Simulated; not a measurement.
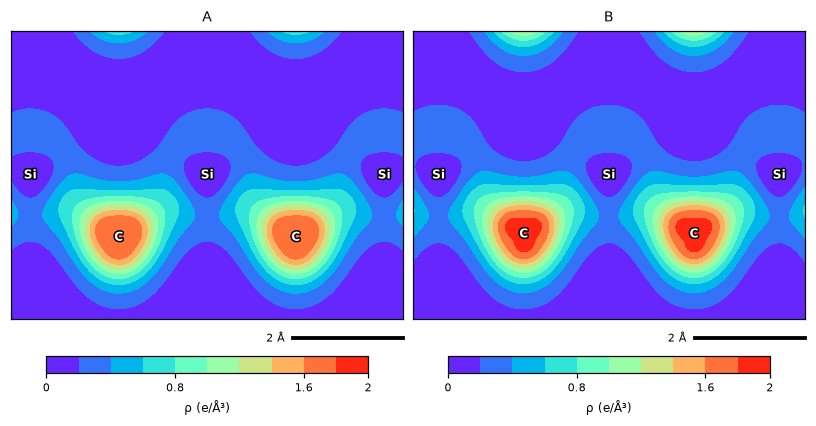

SiC. The valence pseudo-density of two cells that differ in size and shape, on the (101̄) plane of each (indices in the axes of the calculation cell), at one length scale and on one colour scale: A has 11.8 Å³ an atom and B 10.0.

Level of theory: DFT PBE, scalar-relativistic, plane waves, PAW.

The larger cell:

```xyz
2
Lattice="0.0000 2.2742 2.2742 2.2742 0.0000 2.2742 2.2742 2.2742 0.0000" Properties=species:S:1:pos:R:3 pbc="T T T"
Si    0.0000    0.0000    0.0000
C     3.4113    3.4113    3.4113
```

The smaller cell: a = 3.096 Å, b = 3.096 Å, c = 3.000 Å, α = 58.93°, β = 58.93°, γ = 60.00°.

Question: What does the compression do to the bonding and the properties?

Answer: From the larger cell to the smaller, one Si–C contact goes from 1.97 to 1.89 Å, and the density at its midpoint from 0.79 to 0.88 e/Å³; the pressure goes from −19 to 12 GPa; the Kohn–Sham gap goes from 1.5 eV to 1.1 eV.

Of two timed runs behind this (PBE single point; inputs of 2 atoms), the shorter took 1.3 s of wall time and the longer 2.6 s, on one thread of Intel Xeon 6975P-C (Granite Rapids). The hosts were shared, so the times are rough. The program was a development build.
